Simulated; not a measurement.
Single-point calculation of Se

Se (P3₁21, 3 atoms in the cell), computed with DFT PBE+D3(BJ), scalar-relativistic, plane waves, PAW, no spin polarisation.

The structure derives from an entry of the Crystallography Open Database. Figures and captions count atoms from 1; the log counts them from 0 in places.

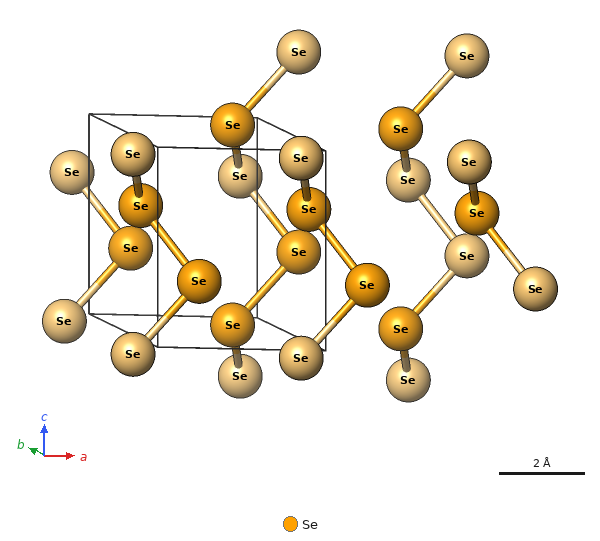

**Figure 1.** The structure (ball-and-stick view of the cell of the calculation, repeated 2 × 1 × 1, seen slightly off an axis; neighbours outside the cell are drawn fainter).

Input file:
```yaml
crystal:
  lattice:
    - [4.0100014387, 0.0, 0.0]
    - [-2.0050007193, 3.4727631151, 0.0]
    - [0.0, 0.0, 4.8553097419]
  atoms:
    - { symbol: Se, position: [0.2473450691, 0.0, 0.3333333333] }
    - { symbol: Se, position: [0.0, 0.2473450691, 0.6666666667] }
    - { symbol: Se, position: [0.7526549309, 0.7526549309, 0.0] }
basis:
  ecutwfc: 420
kpoints:
  mp_grid: { grid: [12, 12, 8] }
hamiltonian:
  xc: pbe
  dispersion: d3bj
scf:
  occupations: { method: gaussian, width: 0.05 }
output:
  forces: true
  stress: true
  eigenvalues: true
  write_density: true
  write_potential: true
  elf: true
  volumetric_format: npy
```

Command:
```bash
dft run input.yaml --threads 1 --pin off --max-ram 2048MiB --backend cpu --events-out ev --progress --plain --runs-dir out
```

What the program printed:
```
Engine: dft, x86_64-unknown-linux-gnu
Pseudopotentials: kind: paw
Pseudopotential: Se, paw, valence charge 16, recommended cutoff 420 eV (normal), Se.paw
Functional definition: PBE
  parameter kappa = 0.804
  parameter beta = 0.06672455060314922
  exchange = pbe_x(kappa = kappa, mu = beta*pi^2/3)
  correlation = pbe_c(beta = beta)
Crystal: 3 atoms, lattice volume = 67.614 Å³
Basis set: ecut = 420 eV, 1325 PW (Γ), exchange–correlation on 54×54×72 points (8 copies of the dense FFT grid, shifted against one another)
Bands: 29, of which v1, the nominal top of the filled ones, is band 24 counted from 1 (23 counted from 0)
Symmetry: 6 space group operations
Space group: P3121 (ITA 152), of the structure as read, at distance tolerance 4.1e-5 Å
k-points: 131 of 1152 (time reversal used)
Non-local potential: Se, projectors of the file, l = 0: 2, l = 1: 2, l = 2: 3, l = 3: 1
PAW form: soft (Blöchl's): semilocal exchange-correlation on the pseudo side does not see the compensation charge
PAW one-centre angular grid: Se, 590 points (default); XC on 64 Gauss nodes
Initial density: superposition of atomic densities (neutral atoms: chi_scale 0, normalization atom), corrected by the library's trained network
Initial wavefunctions: pseudopotential atomic-orbital guess
Functional: x = pbe(κ = 0.804, μ = 0.2195149727645171), c = pbe(β = 0.06672455060314922)
SCF iter   1: F=—  HF=-16408.062177 eV  |F-HF|=—  |Δ(HF+E_count)|=         —  Δρ=2.43e-3  dr2=2.92e-3  ethr=1.77e-3  ⟨swp⟩=6.0  Hψ=16185  notcnv=0
preconditioner: auto → Resta (q_TF=auto, 2.577 Å⁻¹)  ε∞=4.1  [insulator: Δε(μ)=0.653 eV  Ē_g=10.848 eV  σ=0.050 eV  W_gap=1.00  n_scr=20 (ndim 8)  ℏωp=19.2 eV  f_vac=0.033  D(μ)=0.00/eV (n_scr^D=0)  ε∞_Penn≈4.1]
SCF iter   2: F=—  HF=-16408.062287 eV  |F-HF|=—  |Δ(HF+E_count)|=   1.11e-4  Δρ=1.38e-3  dr2=9.92e-4  ethr=6.08e-6  ⟨swp⟩=2.1  Hψ=7306  notcnv=0
SCF iter   3: F=—  HF=-16408.062545 eV  |F-HF|=—  |Δ(HF+E_count)|=   2.57e-4  Δρ=2.32e-4  dr2=3.75e-5  ethr=2.07e-6  ⟨swp⟩=2.0  Hψ=4847  notcnv=0
SCF iter   4: F=—  HF=-16408.062537 eV  |F-HF|=—  |Δ(HF+E_count)|=   7.93e-6  Δρ=9.94e-5  dr2=3.50e-6  ethr=7.81e-8  ⟨swp⟩=2.0  Hψ=6812  notcnv=0
SCF iter   5: F=—  HF=-16408.062540 eV  |F-HF|=—  |Δ(HF+E_count)|=   3.38e-6  Δρ=1.95e-5  dr2=3.53e-7  ethr=7.28e-9  ⟨swp⟩=2.7  Hψ=6212  notcnv=0
SCF iter   6: F=-16408.062540 eV  HF=-16408.062540 eV  |F-HF|=5.09e-9  |Δ(HF+E_count)|=   1.90e-7  Δρ=6.07e-6  dr2=3.09e-8  ethr=2.08e-10  ⟨swp⟩=10.6  Hψ=26175  notcnv=0
SCF 1 converged in 6 iterations: F = -16408.062540 eV  dr2 = 3.09e-8
  Residual-converged pass: ⟨swp⟩=1.1  Hψ=4332  notcnv=0  max |occ|·‖R‖ = 7.1e-9 eV (tolerance 1.0e-8 eV)  dr2=3.09e-8  dr2_onsite=1.19e-8  max |Δocc| = 1.2e-27
  greatest PAW one-centre occupation: 1.000 electrons in one spin orbital (limit 2), on the Se atom at site 1 (counted from 0), in its partial waves of l = 2
```

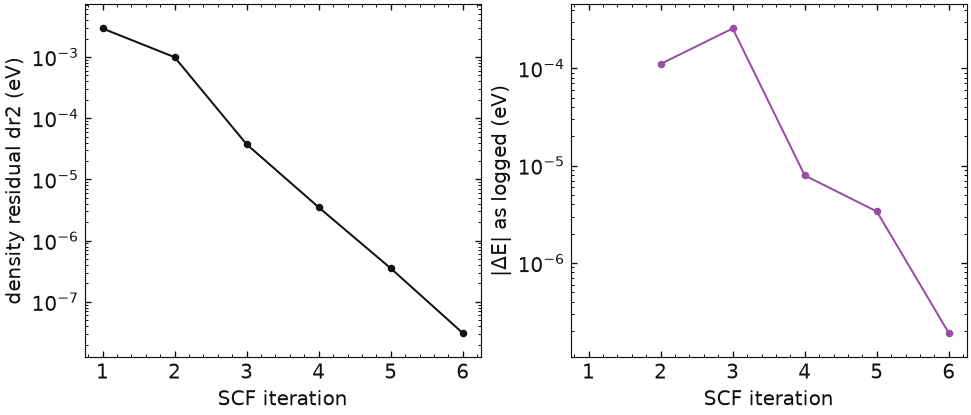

**Figure 2.** Convergence of the self-consistent field: density residual dr2 and size of the energy change against the SCF iteration. The residual falls at every step.

```
SCF converged after 6 iterations
Free energy (F): -16408.062540 eV
Harris-Foulkes:  -16408.062540 eV  (|F-HF|=5.09e-9)
Internal energy: -16408.062540 eV  (E = F + TS)
E sigma→0 (E₀):  -16408.062540 eV
Fermi energy:    10.239245 eV
--- Per-component energies (eV) ---
  E_band       = -1106.918951
  E_kinetic    = 356.424634
  E_local      = -6978.123686  (includes V_loc(G=0)·N_el)
  E_nonlocal   = -1783.184812
  E_hartree    = 3470.042465
  E_xc         = -313.484979
  E_vxc        = -295.615212  (∫ρ·V_xc dr)
  E_paw        = -5735.482074  (= ΣΔE_a)
  E_vpaw       = 653.494730  (= ΣTr[D̂ρ^β])
  E_aug_tail   = -0.001767  (compensation charges beyond the density's cutoff)
  E_ewald      = -5423.085815
  E_disp       = -1.166506  (pairwise vdW)
  E_smearing   = -0.000000  (= −TS)
  E_closure    = 0.000000  (closes the sum)
  Σ components = -16408.062540   (vs F -16408.062540, Δ=0.00e0)
--- Forces (eV/Å), atoms counted from 1 ---
  atom   1  Se     0.74744476    -0.00000000    -0.00000000
  atom   2  Se    -0.37372238     0.64730615     0.00000000
  atom   3  Se    -0.37372238    -0.64730615    -0.00000000
  max |Σ_I F_I| component: 5.55e-17 eV/Å
--- Stress (GPa, compression-positive) ---
        5.975278       0.000000      -0.000000
        0.000000       5.975278       0.000000
       -0.000000       0.000000      10.817528
  P = ⅓ Tr σ = 7.5894 GPa (75.894 kbar)
--- Band table (eV; the first three rows and the last of 131) ---
  k-point 0: bands = ["-38.8124", "-38.8124", "-38.7718", "-38.7677", "-38.7677", "-38.7144", "-38.6077", "-38.6032", "-38.6032", "-38.5627", "-38.5627", "-38.5608", "-38.5364", "-38.5115", "-38.5115", "-7.0276", "-2.3510", "-2.3510", "5.4881", "5.9966", "5.9966", "7.4503", "7.4503", "9.0283", "11.4610", "11.4610", "11.7170", "16.0211", "16.0211"]
  k-point 1: bands = ["-38.8209", "-38.8028", "-38.7722", "-38.7706", "-38.7638", "-38.7166", "-38.6077", "-38.6045", "-38.6019", "-38.5633", "-38.5620", "-38.5608", "-38.5355", "-38.5137", "-38.5099", "-6.9462", "-3.3296", "-1.3617", "5.5449", "5.6730", "6.2323", "7.3960", "7.6236", "8.9584", "11.2628", "11.3087", "11.5246", "16.1320", "16.4055"]
  k-point 2: bands = ["-38.8275", "-38.7932", "-38.7734", "-38.7726", "-38.7584", "-38.7226", "-38.6076", "-38.6056", "-38.6007", "-38.5640", "-38.5615", "-38.5608", "-38.5327", "-38.5167", "-38.5088", "-6.7033", "-4.2443", "-0.4459", "5.2830", "5.7054", "6.3603", "7.4771", "7.8716", "8.7472", "10.8810", "11.0098", "11.1206", "15.8383", "16.6009"]
  k-point 130: bands = ["-38.8327", "-38.7784", "-38.7784", "-38.7736", "-38.7414", "-38.7414", "-38.6074", "-38.6074", "-38.5989", "-38.5662", "-38.5601", "-38.5601", "-38.5283", "-38.5283", "-38.5025", "-4.8600", "-4.8600", "-1.6683", "3.1976", "3.6536", "3.6536", "8.6043", "9.7716", "9.7716", "10.7078", "12.1927", "12.1927", "16.7313", "18.2911"]
```

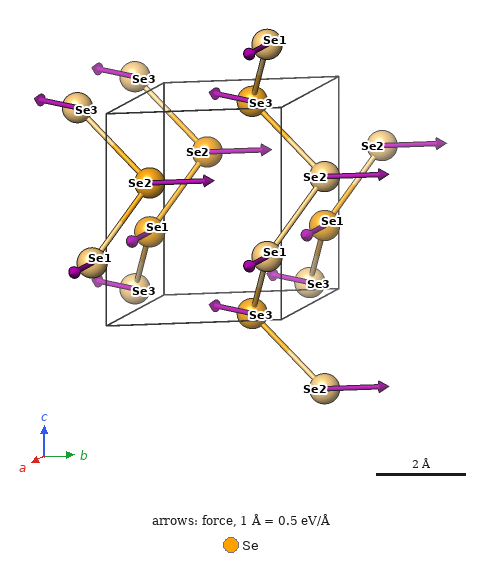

**Figure 3.** Forces on the atoms as pink arrows (ball-and-stick view of the cell of the calculation, seen slightly off an axis; neighbours outside the cell are drawn fainter; atoms are numbered from 1 in the order of the input). The largest act on all 3 Se atoms (0.75 eV/Å). The geometry is not a stationary point of this energy.

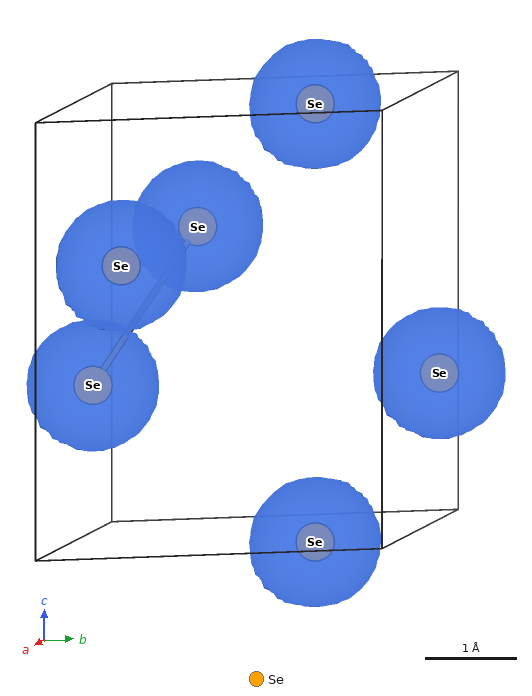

**Figure 4.** Isosurface of the valence charge density (pseudo) at 1.5 e/Å³ (blue), seen slightly off an axis. Sticks mark near contacts. The outline is the cell set on symmetry axes. At this value the density breaks into separate islands; it holds about 65 % of the electrons treated as valence. It is pinched off along the Se–Se (2.36 Å) contacts. On the grid the lowest density along these lines, outside the cores, is 0.67 e/Å³ (Se–Se, 2.36 Å). The plotted fields are those of the smooth pseudo-waves, so they aren't physical inside the PAW spheres.

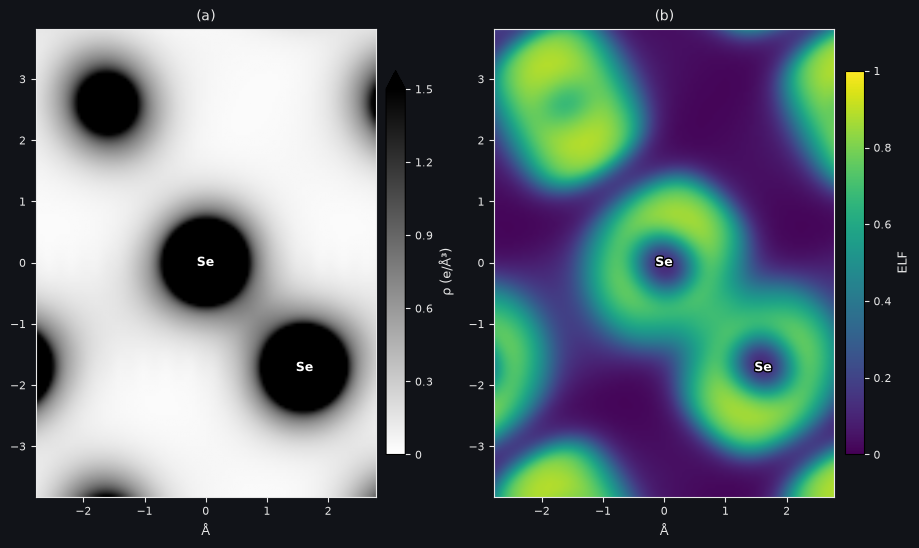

**Figure 5.** (a) valence pseudo-density; (b) electron localisation function on the (110) plane of the conventional cell. The section cuts through Se sites. Se–Se (2.36 Å): ρ is about 0.67 e/Å³ halfway; the ELF peaks at about 0.70 between the atoms. Away from the nuclei the density in this plane falls to 0.02 e/Å³ at its lowest.

Summary:

```json
{"quantity": "outcome", "value": "converged"}
{"quantity": "space group (tolerance 0.01 Å)", "value": "P3₁21 (152)"}
{"quantity": "electrons treated", "value": "48"}
{"quantity": "free energy", "value": "−16408.0625 eV"}
{"quantity": "Fermi energy", "value": "10.239 eV"}
{"quantity": "gap on the k-point mesh", "value": "0.65 eV"}
{"quantity": "pressure", "value": "7.59 GPa"}
{"quantity": "largest force (length of the vector)", "value": "0.747 eV/Å"}
{"quantity": "hardware", "value": "1 thread of AMD EPYC (Zen 5), 16 GiB of memory available, shared host"}
{"quantity": "wall time", "value": "7 s"}
{"quantity": "peak memory", "value": "0.49 GiB"}
```
